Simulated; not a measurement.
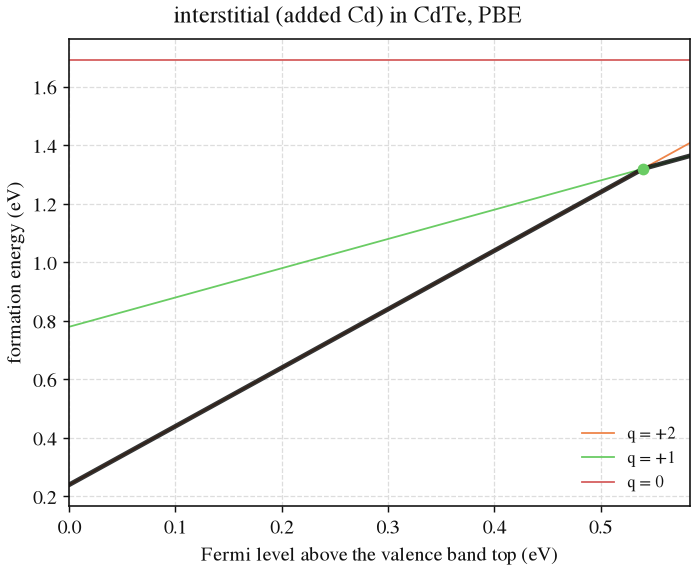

**Figure.** Formation energy of each charge state against the Fermi level for interstitial (added Cd) in CdTe. The thick line follows the lowest charge state; the axis spans the host's computed gap.

The stable charge changes at 0.54 eV (+2/+1) above the valence band top. Of the charges run, the lowest is +2 at the valence band top, +2 at mid-gap and +1 at the conduction band bottom, 0.58 eV higher. With the Fermi level at mid-gap the formation energy is 0.8 eV against the elements' standard states.

How it was computed, with an electronic-structure code: charge states of a point defect in a periodic supercell, each relaxed, energies over the elements' standard states with the Fermi level at the host's valence band top, point-charge and potential alignment terms added, no band filling term, levels over that top; plane waves with PAW datasets; energies extrapolated to zero smearing. Level: PBE, allowed.

```tsv
setting	value
host atoms in supercell	32
wave cutoff	420 eV
k mesh	2×2×2
occupations	Gaussian
smearing width	0.01 eV
k shift	(0.5, 0.5, 0.5) (mesh steps)
start displacement	0 Å
defect kind	interstitial
added element	Cd
defect place	(0.75, 0.75, 0.75) (fraction of the host cell vector)
host gap	0.584 eV
static dielectric xx yy zz	(12.6, 12.6, 12.6)
```

Cell as given: a = 4.680 Å, b = 4.680 Å, c = 4.680 Å, α = 60.00°, β = 60.00°, γ = 60.00°; 2 atoms.

Limits of the calculation: charged cell in a neutralising background; coarse k mesh; fractional moment from partly filled bands; narrow smearing for a metal; small supercell; symmetry that the supercell leaves at the site kept.

Wall-clock times: PBE single point (32 atoms), 12 s on 4 threads of Intel Xeon 6975P-C (Granite Rapids); PBE relaxation (3 runs, 33 atoms), 1.7 to 4.1 min each on 4 threads of Intel Xeon Platinum 8259CL (Skylake/Cascade Lake). Launch command: `dft run input.yaml --threads 4 --pin off --max-ram 10240MiB --backend cpu --events-out ev --progress --plain --runs-dir out`. The times give a sense of scale, and aren't a controlled comparison. The machines were shared with other jobs. The program was a development build.
